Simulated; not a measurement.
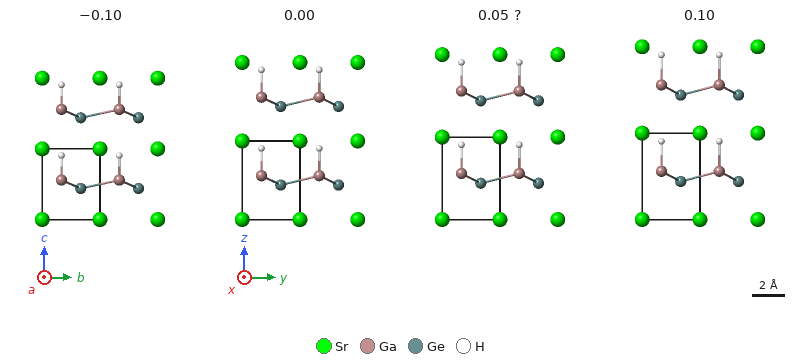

A scan of a crystal of SrGaGeH (P3m1): the cell is strained along z alone, with the atoms kept at their fractional coordinates. x, y and z are the Cartesian axes of the input. The picture is a ball-and-stick view of the cell of the calculation, repeated 2 × 2 × 2 with one cell outlined, seen along the a axis.

Level of theory: DFT PBE, scalar-relativistic, plane waves, PAW. Set-up: plane-wave cutoff 420 eV; k-point mesh 9 × 9 × 8; occupations gaussian; smearing width 0.05 eV; no spin polarisation. Energies (free energies at the smearing named) are counted from the cell as listed in its source, which wasn't relaxed.

```json
{"strain": "−0.100", "ΔE (meV/atom)": "81.7"}
{"strain": "−0.075", "ΔE (meV/atom)": "46.9"}
{"strain": "−0.050", "ΔE (meV/atom)": "22.7"}
{"strain": "0.000", "ΔE (meV/atom)": "0.0"}
{"strain": "0.025", "ΔE (meV/atom)": "−1.0"}
{"strain": "0.050", "ΔE (meV/atom)": "?"}
{"strain": "0.075", "ΔE (meV/atom)": "12.4"}
{"strain": "0.100", "ΔE (meV/atom)": "25.3"}
```

**Estimate the missing energy from the other rows, and compare with the calculation.**

A straight line between the two neighbours gives 5.7 meV/atom. A cubic through the four nearest rows (0.000, 0.025, 0.075, 0.100) gives, with Lagrange weights, (−0.1667)(0.0) + (0.6667)(−1.0) + (0.6667)(12.4) + (−0.1667)(25.3) = 3.4 meV/atom. The calculation gives 3.4 meV/atom, so the cubic is right to the digits shown and the straight line 2.3 meV/atom too high, as the curve bends upwards here.

The whole profile:

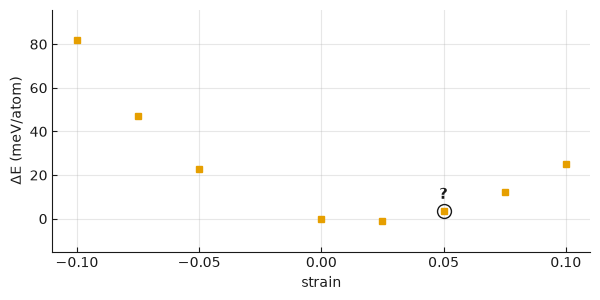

Time and hardware: 7 of the runs behind this (PBE single point; inputs of 4 atoms) took 9.8 to 13 s of wall time each (median 12 s), on one thread (processor not recorded). Launch command: `dft run input.yaml --threads 1 --pin off --max-ram 1228MiB --backend cpu --events-out ev --progress --plain --runs-dir out`. The program was a development build.
